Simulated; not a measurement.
Start from this file.

```cif
data_structure
_symmetry_space_group_name_H-M 'P 1'
_symmetry_Int_Tables_number 1
_cell_length_a 9.3746
_cell_length_b 3.4159
_cell_length_c 7.8410
_cell_angle_alpha 90.000
_cell_angle_beta 119.469
_cell_angle_gamma 90.000
_cell_volume 218.61
loop_
_atom_site_label
_atom_site_type_symbol
_atom_site_fract_x
_atom_site_fract_y
_atom_site_fract_z
_atom_site_occupancy
Nb1 Nb 0.84270 0.50000 0.30348 1
Nb2 Nb 0.15730 0.50000 0.69652 1
As1 As 0.64063 0.00000 0.02862 1
As2 As 0.35937 0.00000 0.97138 1
As3 As 0.09482 0.00000 0.39492 1
As4 As 0.90518 0.00000 0.60508 1
Nb3 Nb 0.34270 0.00000 0.30348 1
Nb4 Nb 0.65730 0.00000 0.69652 1
As5 As 0.14063 0.50000 0.02862 1
As6 As 0.85937 0.50000 0.97138 1
As7 As 0.59482 0.50000 0.39492 1
As8 As 0.40518 0.50000 0.60508 1
```

Question: What crystal do these data define?

Answer: The material is NbAs$_{2}$. The structure has C2/m (No. 12) symmetry and a base-centred monoclinic lattice. The cell comprises 4 formula units: 4 Nb, 8 As. The neighbours of Nb are eight As at 2.67 to 2.75 Å. As takes two kinds of site: 4i with three Nb and one As (2.67 to 2.68 Å to Nb, 2.45 Å to As); 4i with five Nb at 2.71 to 2.75 Å. Not all metal-metal contacts are counted. The bonds build a three-dimensional framework.

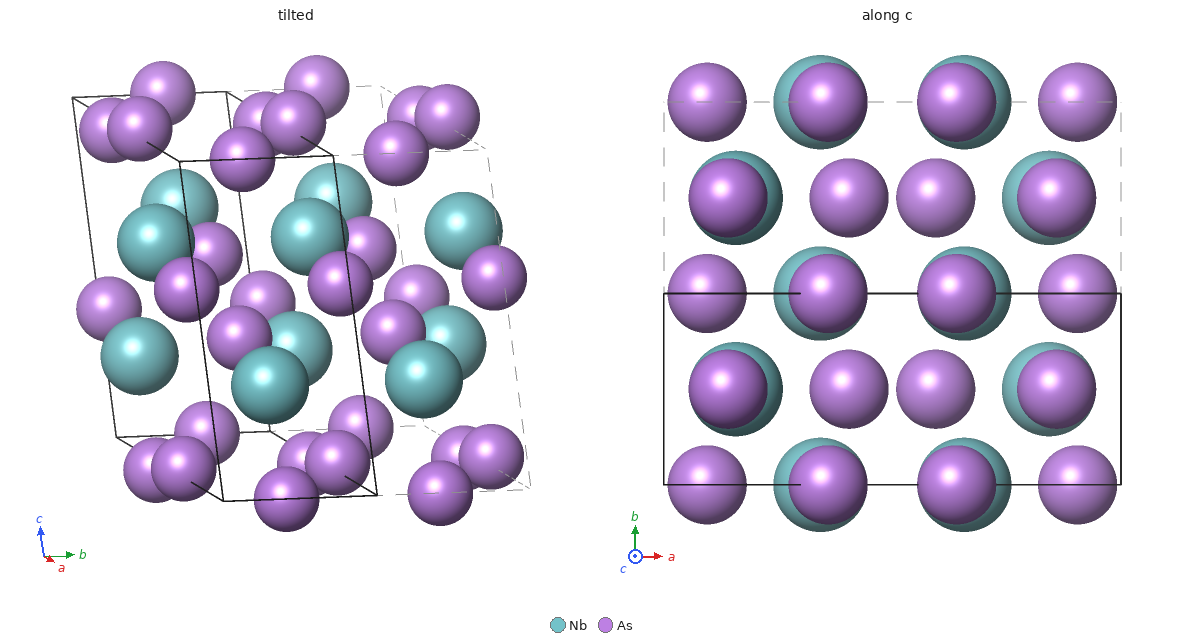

Structure drawing (spheres-only), viewed slightly off an axis and along the c axis. A block of 1×2×1 cells is shown, with one conventional unit cell in solid outline.

The initial geometry was a structure as deposited in the Crystallography Open Database. Relaxation method: DFT r2SCAN, scalar-relativistic, plane waves, PAW.
